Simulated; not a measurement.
# A series of single points on N

System: N (P6₃/mmc, 4 atoms in the cell).
Method: Kohn-Sham DFT of a periodic cell, PBE, built-in PAW, no spin polarisation.

The 5 runs differ only in the geometry, by an even scaling of the cell at fixed fractional positions. The structure derives from a Materials Project entry.

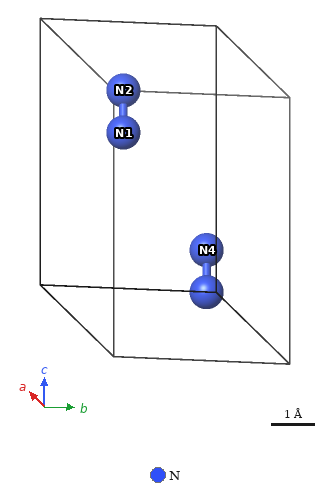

Figure 1. The structure of run 3 (ball-and-stick view of the cell of the calculation, seen at an oblique angle; atoms are numbered from 1 in the order of the input).

**Input of run 3**
```yaml
crystal:
  lattice:
    - [4.1948311832, 0.0, 0.0]
    - [-2.0974155916, 3.6328303693, 0.0]
    - [0.0, 0.0, 7.0524022364]
  atoms:
    - { symbol: "N", position: [0.6666666667, 0.3333333333, 0.67106996] }
    - { symbol: "N", position: [0.6666666667, 0.3333333333, 0.82893004] }
    - { symbol: "N", position: [0.3333333333, 0.6666666667, 0.17106996] }
    - { symbol: "N", position: [0.3333333333, 0.6666666667, 0.32893004] }
hamiltonian:
  xc: pbe
  pseudopotentials: { kind: paw }
kpoints:
  mp_grid: { grid: [7, 7, 4] }
scf:
  occupations: { method: fermi_dirac, width: 0.05 }
output:
  forces: true
  stress: true
  eigenvalues: true
```

Command:
```bash
dft run input.yaml --threads 2 --pin off --max-ram 5120MiB --backend cpu --events-out ev --progress --plain --runs-dir out
```

Run 4 differs from it as follows:
```diff
-    - [4.1948311832, 0.0, 0.0]
-    - [-2.0974155916, 3.6328303693, 0.0]
-    - [0.0, 0.0, 7.0524022364]
+    - [4.22207111, 0.0, 0.0]
+    - [-2.111035555, 3.6564208379, 0.0]
+    - [0.0, 0.0, 7.0981983394]
```

**Results, with one run withheld**

```tsv
run	volume per atom (Å³)	free energy per atom, from the lowest run given (meV)	pressure (GPa)	gap on the mesh (eV)
1	25.288	6.02	2.23	7.17
2	26.341	0.00	−0.33	7.08
3	26.868	3.00	−1.43	7.03
4	27.395	?	?	?
5	27.922	18.86	−3.36	6.94
```

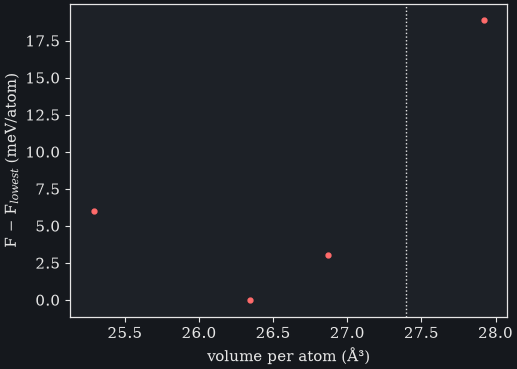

Figure 2. Free energy per atom of the runs given; the dotted line marks run 4.

Estimate the energy of run 4 from the others.

A quadratic polynomial in V^(−2/3) (the Birch–Murnaghan form), fitted to the 4 runs given, misses them by at most 0.03 meV per atom. With x = V^(−2/3) − 0.11229 Å⁻², it reads F = 0.89123 − 1853.3 x + 8.4848e+05 x² (meV per atom). At run 4 it gives 9.35 meV per atom, and the run itself gives 9.29. The slope of the fit gives a pressure −dF/dV of −2.43 GPa there, and the run prints −2.44 GPa. The fit has its minimum at 26.193 Å³ per atom, where V d²F/dV² gives 59.3 GPa. Cell shape and fractional positions are held, so this is the stiffness under even scaling; the relaxed bulk modulus wasn't computed and can be far lower in a crystal of layers, chains or molecules like this one. The gap on the mesh goes, without turning, from 7.17 eV in run 1 to 6.94 eV in run 5; run 4 has 6.99 eV. These are gaps of this functional on this mesh, which can miss the band edges; they aren't the measured gap.

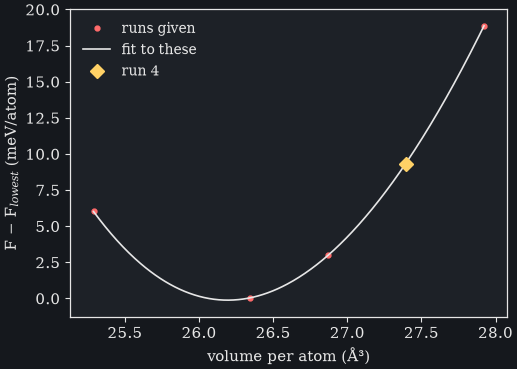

Figure 3. The fit and the withheld run.

**Output, shortened to warnings, some set-up lines, iterations and results (run 4)**
```
Basis set: ecut = 420 eV, 2105 PW (Γ), exchange–correlation on 60×60×96 points (8 copies of the dense FFT grid, shifted against one another)
Symmetry: 24 space group operations
k-points: 24 of 196
Initial density: superposition of atomic densities (neutral atoms: chi_scale 0, normalization atom), corrected by the library's trained network
[...]
SCF iter   1: F=—  HF=-1536.023800 eV  |F-HF|=—  |Δ(HF+E_count)|=         —  Δρ=4.63e-3  dr2=2.28e-2  ethr=1.77e-3  ⟨swp⟩=4.4  Hψ=1783  notcnv=0
SCF iter   2: F=—  HF=-1536.031653 eV  |F-HF|=—  |Δ(HF+E_count)|=   7.85e-3  Δρ=1.93e-3  dr2=3.82e-3  ethr=1.14e-4  ⟨swp⟩=3.0  Hψ=817  notcnv=0
SCF iter   3: F=—  HF=-1536.033073 eV  |F-HF|=—  |Δ(HF+E_count)|=   1.42e-3  Δρ=5.03e-4  dr2=2.01e-4  ethr=1.91e-5  ⟨swp⟩=2.0  Hψ=571  notcnv=0
SCF iter   4: F=—  HF=-1536.033072 eV  |F-HF|=—  |Δ(HF+E_count)|=   1.52e-6  Δρ=4.39e-5  dr2=9.08e-7  ethr=1.00e-6  ⟨swp⟩=2.6  Hψ=548  notcnv=0
SCF iter   5: F=—  HF=-1536.032917 eV  |F-HF|=—  |Δ(HF+E_count)|=   1.54e-4  Δρ=8.14e-6  dr2=2.14e-8  ethr=5.00e-10  ⟨swp⟩=3.3  Hψ=1473  notcnv=0
SCF iter   6: F=-1536.032917 eV  HF=-1536.032917 eV  |F-HF|=1.16e-10  |Δ(HF+E_count)|=   1.28e-8  Δρ=5.41e-7  dr2=2.25e-10  ethr=1.07e-10  ⟨swp⟩=2.0  Hψ=1130  notcnv=0
SCF 1 converged in 6 iterations: F = -1536.032917 eV  dr2 = 2.25e-10
SCF converged after 6 iterations
Free energy (F): -1536.032917 eV
Harris-Foulkes:  -1536.032917 eV  (|F-HF|=1.16e-10)
Internal energy: -1536.032917 eV  (E = F + TS)
E sigma→0 (E₀):  -1536.032917 eV
Fermi energy:    -2.648251 eV
--- Per-component energies (eV) ---
  E_band       = -225.041358
  E_kinetic    = 498.529285
  E_local      = -1589.870893  (includes V_loc(G=0)·N_el)
  E_nonlocal   = 190.823631
  E_hartree    = 521.182843
  E_xc         = -229.925316
  E_vxc        = -290.789889  (∫ρ·V_xc dr)
  E_paw        = -508.500631  (= ΣΔE_a)
  E_vpaw       = -76.099117  (= ΣTr[D̂ρ^β])
  E_aug_tail   = 0.000335  (compensation charges beyond the density's cutoff)
  E_ewald      = -418.272171
  E_smearing   = -0.000000  (= −TS)
  E_closure    = 0.000000  (closes the sum)
  Σ components = -1536.032917   (vs F -1536.032917, Δ=0.00e0)
--- Forces (eV/Å), atoms counted from 1 ---
  atom   1  N      0.00000000     0.00000000     2.42046399
  atom   2  N      0.00000000     0.00000000    -2.42046399
  atom   3  N      0.00000000    -0.00000000     2.42046399
  atom   4  N     -0.00000000    -0.00000000    -2.42046399
  max |Σ_I F_I| component: 4.44e-16 eV/Å
--- Stress (GPa, compression-positive) ---
        0.176612       0.000000      -0.000000
        0.000000       0.176612      -0.000000
       -0.000000      -0.000000      -7.668823
  P = ⅓ Tr σ = -2.4385 GPa (-24.385 kbar)
```

Time and hardware: 5 timed runs behind this (PBE single point; inputs of 4 atoms) took 0.79 to 0.92 s of wall time each (median 0.9 s), on 2 threads of Arm Neoverse V2. The hosts were shared, so the times are rough. The program was a development build.
